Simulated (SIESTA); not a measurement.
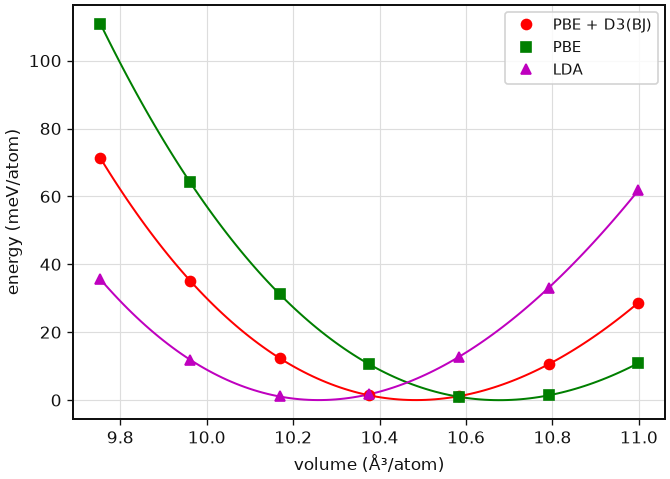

The picture above shows the energy against volume, with one curve for each functional, for WC (space group P-6m2).

Method: DFT in numerical atomic orbitals with pseudopotentials, no spin polarisation; energies at scaled volumes of the given cell, shape and fractions fixed, counted from the fit's minimum, third-order Birch-Murnaghan fit (SIESTA 5.4.2). All runs: no spin polarisation.

- k mesh: 10×10×9
- occupations: Fermi–Dirac
- smearing width: 0.05 eV
- potentials: PseudoDojo 0.4 standard, converted to PSML, two zetas on semicore shells

Q: Order the curves by fitted equilibrium volume, smallest first.

A: LDA 10.259, PBE + D3(BJ) 10.484, PBE 10.677 Å³/atom.

Q: Order the curves by fitted bulk modulus, smallest first.

A: PBE 379.9, PBE + D3(BJ) 395.7, LDA 419.7 GPa.

Note: mulliken charges mean little with such far-reaching orbitals; short basis over semicore shells; the atomic fractions, and in a volume scan the shape, are frozen while scaling, which makes layered, chain and framework solids too stiff.

Time and hardware: 24 timed runs behind this (inputs of 2 atoms) took 52 s to 9.7 min of wall time each (median 72 s), on one thread of various Arm Neoverse and Intel Xeon processors. Among them: LDA single point (7 runs), 52 to 62 s each; PBE+D3(BJ) equation of state, 9.7 min. This isn't a like-for-like benchmark. The hosts were shared, so the times are rough.
